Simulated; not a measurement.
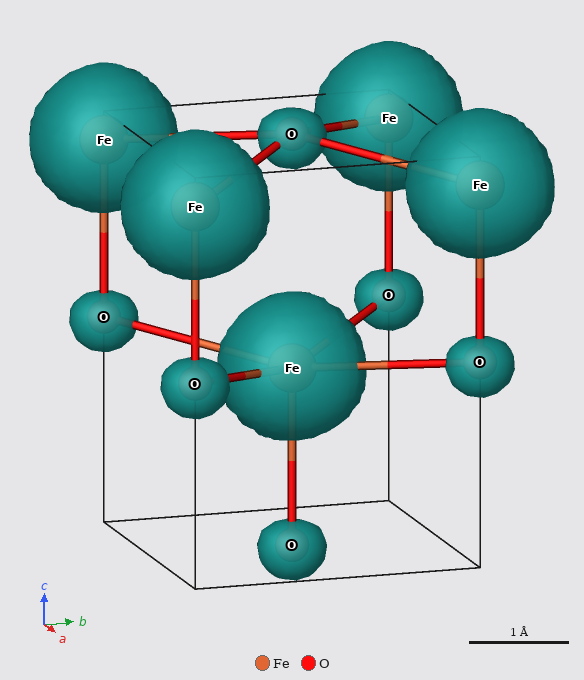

Figure. FeO. Isosurfaces of the magnetisation density (up minus down) at +0.4 (teal) and −0.4 e/Å³ (pink), seen slightly off an axis. Sticks mark near contacts.

Space group I4mm; changed on purpose from its base cell (atom 1 (Fe) moved by (-0.300, +0.000) A along y and z); not relaxed (largest force 1.6 eV/Å); spin-polarised.

Method: DFT PBEsol, scalar-relativistic, plane waves, PAW.

```
CELL_PARAMETERS angstrom
-2.15540 0.00000 -2.15540
-2.15540 0.00000 2.15540
0.00000 4.31080 0.00000
ATOMIC_POSITIONS crystal
Fe 0.50000 0.50000 0.43041
Fe 0.00000 0.00000 0.93041
O 0.50000 0.50000 0.00000
O 0.00000 0.00000 0.50000
```

Question: Describe the spin distribution.

Answer: The largest spin moments sit on Fe: +3.2 μB (×2) in one cell of 4 atoms, with smaller moments on other sites: O (up to +0.32 μB): parallel moments (a ferromagnetic arrangement) in this solution. The cell of the calculation (2 atoms) carries 4.0 μB of net spin moment. Only one sign reaches the isovalue.

Time and hardware: the PBEsol single point behind this (2 atoms in its input) took 92 s (wall time) on one thread of Arm Neoverse V1, with a peak memory of 0.72 GiB. The host was shared, so the time is rough. The program was a development build.
